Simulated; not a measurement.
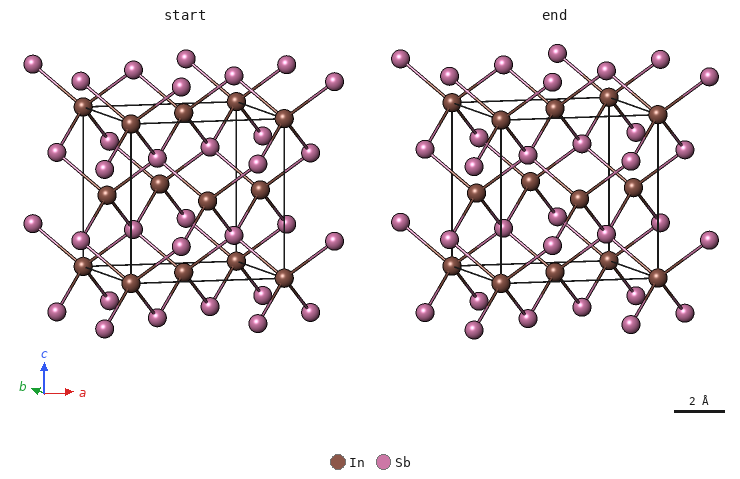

The structure of solid InSb (set up in F-43m) before (left) and after (right) a relaxation, at one scale.

The picture is a ball-and-stick view of the conventional cell (4 times the calculation's cell), seen slightly off an axis. Lengths and directions refer to the drawn axes.

Theory: DFT PBE, scalar-relativistic, plane waves, PAW.

Input file:
```yaml
crystal:
  lattice:
    - [0.0, 3.2391, 3.2391]
    - [3.2391, 0.0, 3.2391]
    - [3.2391, 3.2391, 0.0]
  atoms:
    - { symbol: In, position: [0.0, 0.0, 0.0] }
    - { symbol: Sb, position: [0.25, 0.25, 0.25] }
basis:
  ecutwfc: 420
kpoints:
  mp_grid: { grid: [12, 12, 12] }
hamiltonian:
  xc: pbe
scf:
  occupations: { method: gaussian, width: 0.1 }
output:
  forces: true
  stress: true
  eigenvalues: true
relax:
  adjacent_minimum: "off"
  f_tol: 0.005
  max_steps: 80
  cell: { stress_tol: 0.05 }
```

Command:
```bash
dft run input.yaml --threads 1 --pin off --max-ram 2560MiB --backend cpu --events-out ev --progress --plain --runs-dir out
```

Q: Summarise the run.

A: No atom moves by more than 0.005 Å relative to the cell. The volume changes by +7.4 %, with a = b = c 6.478 → 6.635 Å (+2.4 %). Among the contacts that change: In1–Sb2 2.805 → 2.873 Å. The space group stays F-43m (No. 216). The energy falls by 23.1 meV per atom in 3 accepted moves (4 points after the start). All forces vanish by symmetry, so only the cell relaxes. The pressure goes from 3.14 to 0.00 GPa. The SCF was repeated once at an unchanged geometry on a basis and grid sized afresh for the cell, which shifted the energy by 0.4 meV per atom at most.

Timing: a run of the PBE cell relaxation behind this (2 atoms in its input) took 53 s (wall time) on one thread of Arm Neoverse V1. The host was shared, and the program was a development build.
